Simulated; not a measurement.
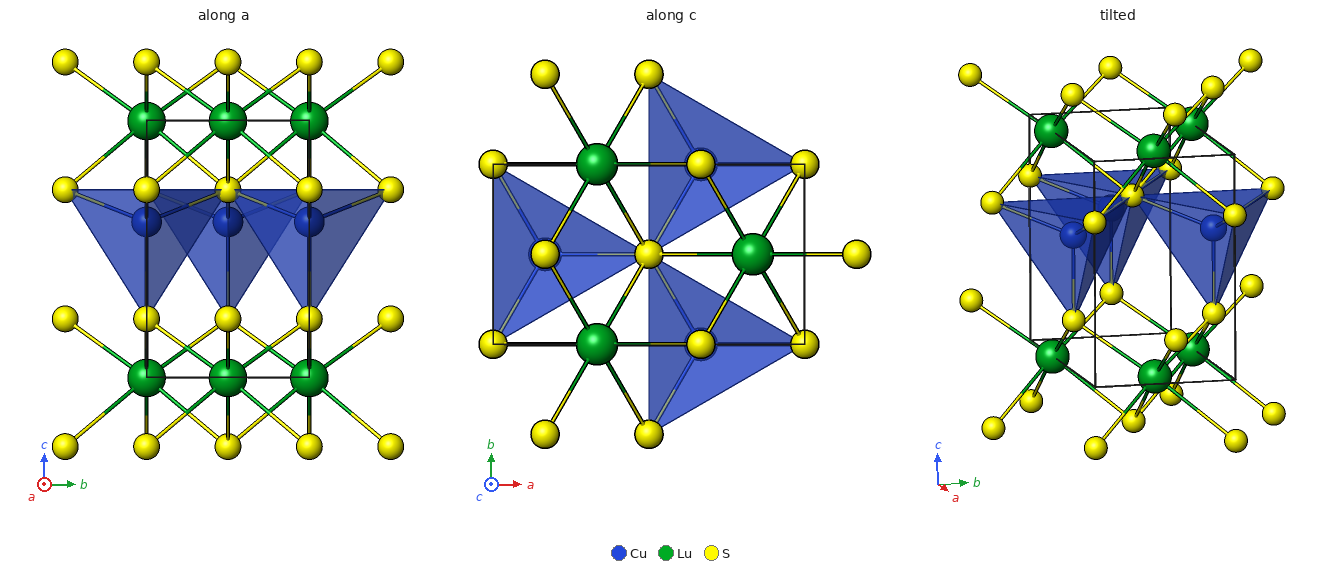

An orthographic polyhedral view of the structure, along the a axis, along the c axis and slightly off an axis. The wireframe shows the conventional unit cell. Some atoms of the next cells are drawn as well. Cell: a = 6.693 Å, b = 3.864 Å, c = 6.100 Å, α = 90.00°, β = 91.15°, γ = 90.00°.

Give a description of the structure.

- The formula is LuCuS2.
- Space group: Cm (No. 8). Lattice: base-centred monoclinic.
- Counting shared atoms by their share gives 2 Lu, 2 Cu, 4 S, or 8 atoms.
- The polyhedra are CuS4 tetrahedra; they share corners.
- Cu is linked to four S in a tetrahedral arrangement at about 2.3 to 2.4 Å. The coordination shell of Lu holds six S in a distorted octahedral arrangement at about 2.6 to 2.8 Å. S takes two kinds of site: 2a with three Lu and one Cu (about 2.6 Å to Lu, 2.3 Å to Cu); 2a with three Cu and three Lu (about 2.4 Å to Cu, 2.8 Å to Lu).
- The bonds build a three-dimensional framework.

It goes back to a structure listed in the Materials Project. The cell was then strained or its atoms displaced on purpose. It went into a calculation with the program.

Time and hardware: the PBE single point behind this (4 atoms in its input) took 44 s of wall time on 2 threads of Arm Neoverse N1, with a peak memory of 0.6 GiB. Command: `dft run input.yaml --threads 2 --pin off --max-ram 2662MiB --backend cpu --events-out ev --progress --plain --runs-dir out`. The host was shared with other jobs. The program was a development build.
